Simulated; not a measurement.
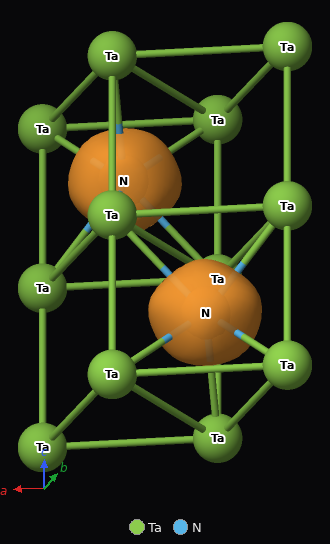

Figure. TaN. Isosurface of the ELF at 0.65 (orange), seen at an oblique angle. Core shells and regions of very low density are left out. Sticks mark near contacts.

Space group P6₃/mmc; a cell that goes back to a database of computed crystals (as listed there, or changed since), not necessarily the ambient phase; computed pressure about −9 GPa in this cell.

Theory: Kohn-Sham DFT of a periodic cell, HSE03, built-in PAW.

In a PAW calculation such maps are meaningful between the atoms, not at the nuclei.

**Identify the bonds, lone pairs and shells in this picture.**

At this value the surface marks out two regions wrapped around N (the valence shell of each), counted in one cell of 4 atoms. Any copies at cell faces, edges or corners count once. Profiles from the grid: Ta–N (2.24 Å): the ELF peaks at about 0.80 in the valence shell of N, 0.7 Å from its nucleus, and is about 0.15 at the midpoint: no localised pair shows between them. Ta–Ta (2.92 Å): the ELF is about 0.25 at the midpoint (no shared electron pair shows on this line).

**Metal or insulator at this level of theory?**

It has no gap at the Fermi level in this calculation; for some compounds with open d or f shells that is a failure of the functional, or of the magnetic order tried, and not a property.

Cost: a run of the HSE03 band structure behind this (4 atoms in its input) needed 2.5 min of wall time on 2 threads of Intel Xeon at 2.7 GHz, with a peak memory of 0.77 GiB. Command: `dft run input.yaml --threads 2 --pin off --max-ram 5632MiB --backend cpu --events-out ev --progress --plain --runs-dir out`. The host was shared with other jobs. The program was a development build.
